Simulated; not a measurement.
RbAu

Input

```
crystal:
  lattice:
    - [4.098, 0.0, 0.0]
    - [0.0, 4.098, 0.0]
    - [0.0, 0.0, 4.098]
  atoms:
    - { symbol: Rb, position: [0.478648121, 0.5, 0.5] }
    - { symbol: Au, position: [0.0, 0.0, 0.0] }
basis:
  ecutwfc: 500
kpoints:
  mp_grid: { grid: [8, 8, 8] }
hamiltonian:
  xc: r2scan
scf:
  occupations: { method: gaussian, width: 0.05 }
output:
  forces: true
  stress: true
  eigenvalues: true
  write_density: true
  write_potential: true
  elf: true
  volumetric_format: npy
```

Launched as:

```sh
dft run input.yaml --threads 1 --pin off --max-ram 2560MiB --backend cpu --events-out ev --progress --plain --runs-dir out
```

Below, planes, directions and counts refer to the conventional cell (a = 4.10 Å, b = 4.10 Å, c = 4.10 Å, α = 90.00°, β = 90.00°, γ = 90.00°).

Space group P4mm; changed on purpose from its base cell (all Rb atoms moved +0.087 Å, as atom 1 towards its neighbour atom 1 (Rb) at 4.098 A).

All numbers below come from DFT r2SCAN, scalar-relativistic, plane waves, PAW.

Question: What can the converged valence pseudo-density and electron localisation function tell about the bonding?

Answer: Rb–Au (3.50 Å): the density is about 0.08 e/Å³ at the midpoint; the ELF is about 0.05 at the midpoint: no shared electron pair shows on this line.
Rb–Au (3.60 Å): ρ is about 0.06 e/Å³ halfway; the ELF is about 0.05 at the midpoint; no shared electron pair shows on this line.

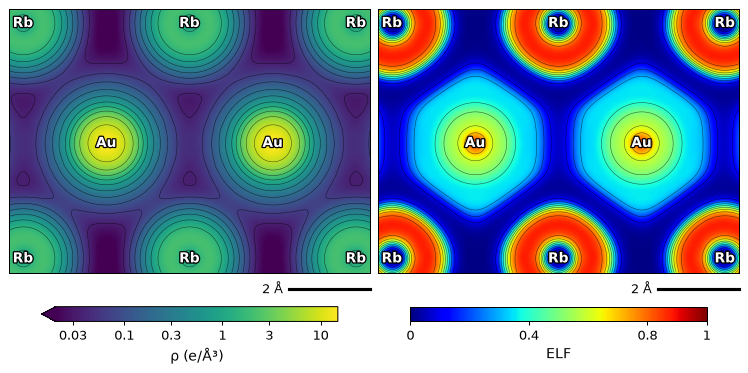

Computed valence pseudo-density and electron localisation function on the (101) plane of the conventional cell, in this order. 

The density is the valence pseudo-density of a PAW calculation; it isn't the true density close to the nuclei.

Time and hardware: the r2SCAN single point behind this (2 atoms in its input) took 25 s (wall time) on one thread of Arm Neoverse V1, with a peak memory of 0.49 GiB. The host was shared, and the program was a development build.
